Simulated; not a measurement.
## Electronic structure of Si2Ni in real space

Input

```
crystal:
  lattice:
    - [0.0, 2.6664684948, 2.6664684948]
    - [2.6664684948, 0.0, 2.6664684948]
    - [2.6664684948, 2.6664684948, 0.0]
  atoms:
    - { symbol: Ni, position: [0.0, 0.0, 0.0], spin: 1.0 }
    - { symbol: Si, position: [0.75, 0.75, 0.75] }
    - { symbol: Si, position: [0.25, 0.25, 0.25] }
hamiltonian:
  xc: pbesol
  pseudopotentials: { kind: paw }
magnetization:
  spin_polarized: true
kpoints:
  mp_grid: { grid: [9, 9, 9] }
scf:
  occupations: { method: fermi_dirac, width: 0.05 }
output:
  forces: true
  stress: true
  eigenvalues: true
  write_density: true
  write_potential: true
  elf: true
  volumetric_format: npy
```

Command:

```sh
dft run input.yaml --threads 2 --pin off --max-ram 5632MiB --backend cpu --events-out ev --progress --plain --runs-dir out
```

Below, planes, directions and counts refer to the conventional cell (a = 5.33 Å, b = 5.33 Å, c = 5.33 Å, α = 90.00°, β = 90.00°, γ = 90.00°).

Space group Fm-3m; computed pressure about 6 GPa in this cell; the program warned that a starting moment wasn't kept; spin-polarised, but the moments vanished.

Theory: Kohn-Sham DFT of a periodic cell, PBEsol, built-in PAW.

Core electrons are frozen (PAW), and the valence fields are smoothed inside the atomic spheres.

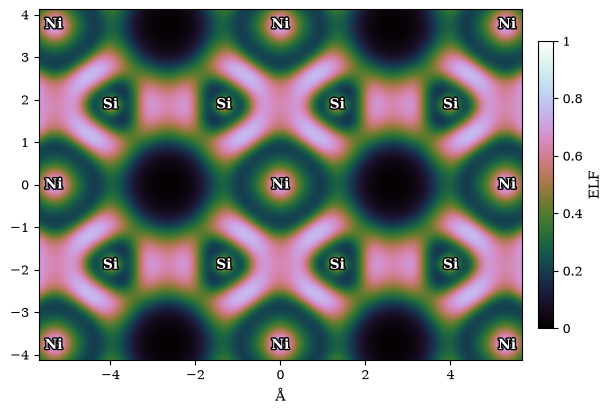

Figure 1. Electron localisation function on the (101) plane of the conventional cell.

What does the map show?

Answer. The plane passes through Ni and Si nuclei.
Si–Ni (2.31 Å): the ELF peaks at about 0.75 in the valence shell of Si, 0.9 Å from its nucleus, and is about 0.50 at the midpoint.
The features right at Ni lie inside the PAW spheres, where the map follows smoothed inner orbitals and isn't to be read closely.

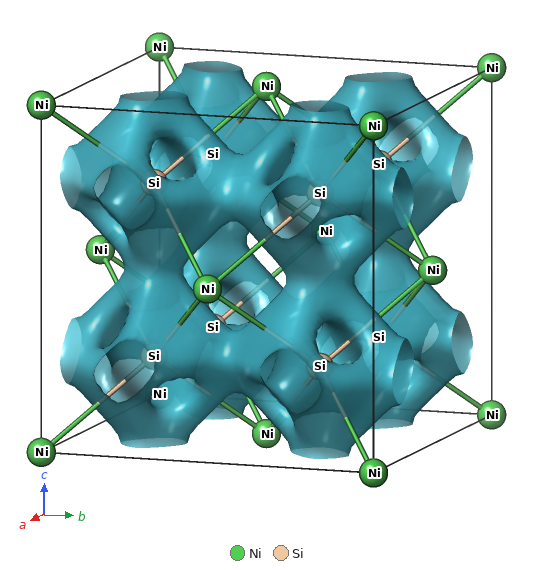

Figure 2. Isosurface of the ELF at 0.55 (cyan), seen slightly off an axis. Core shells and regions of very low density are left out. Sticks mark near contacts.

Describe the localisation domains.

Answer. The surface consists of one network that runs through the whole crystal, counted in one cell of 12 atoms. Any copies at cell faces, edges or corners count once.

Does the calculation give a band gap?

Answer. It has no gap at the Fermi level at this level of theory.
